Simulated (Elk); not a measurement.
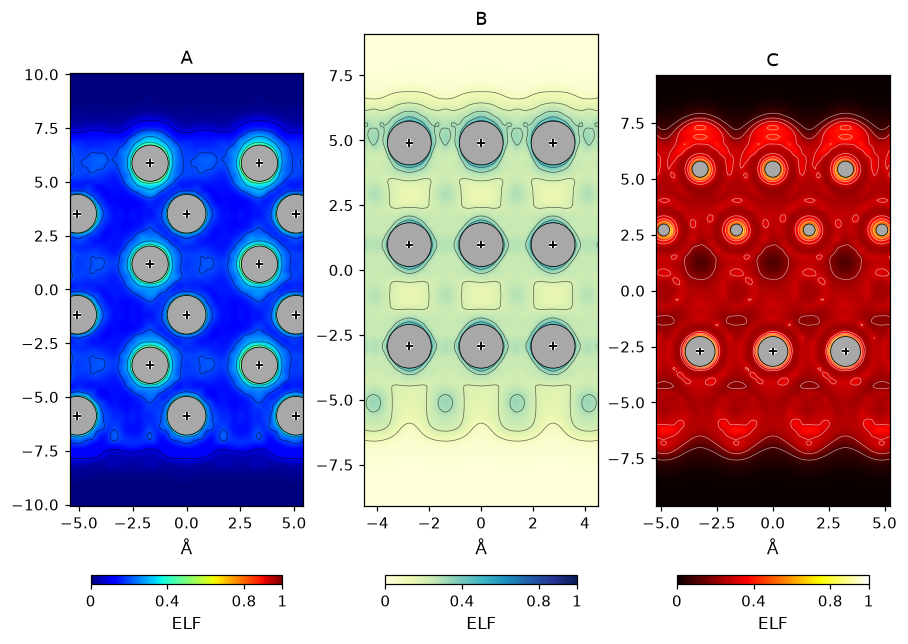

The ELF of 3 systems, each on a plane through atoms (crosses mark nuclei in the plane; grey discs cover the cores).

Level of theory: Kohn-Sham DFT of a periodic cell, PBE, APW+lo in Elk.

System 1: Pt (slab), the (010) plane of the calculation cell, a cut from vacuum to vacuum. Not relaxed (largest force component 0.3 eV/Å).

System 2: In (slab), the (010) plane of the calculation cell, a cut from vacuum to vacuum. 

```xyz
5
Lattice="3.2523 0.0000 0.0000 -1.6261 2.9605 0.0000 0.0000 0.0000 25.8710" Properties=species:S:1:pos:R:3 pbc="T T T"
In    0.0000    1.7864    7.5000
In    1.6262    0.6123   10.2178
In    1.6261    2.3987   12.9355
In    0.0000    1.2245   15.6533
In    1.6261    0.0504   18.3710
```

System 3: AgAu (slab), the (110) plane of the calculation cell, a cut from vacuum to vacuum. 

### Which map belongs to which system?

Panel A is system 3, AgAu: the plane holds Ag and Au. Ag–Au (2.90 Å): the ELF is about 0.20 at the midpoint: no localised pair shows between them. Panel B is system 1, Pt: the plane holds Pt. Pt–Pt (2.77 Å): the ELF is about 0.30 at the midpoint; no localised pair shows between them. Panel C is system 2, In: the plane holds In. In–In (3.25 Å): the ELF is about 0.25 at the midpoint; no shared electron pair shows on this line.

Run times: 3 timed runs behind this (PBE single point; inputs of 5 to 6 atoms) took 71 s to 1.9 min of wall time each, on 8 threads of Arm Neoverse V2. Launch command: `OMP_NUM_THREADS=8 elk`. The hosts were shared with other jobs, which can slow a run.
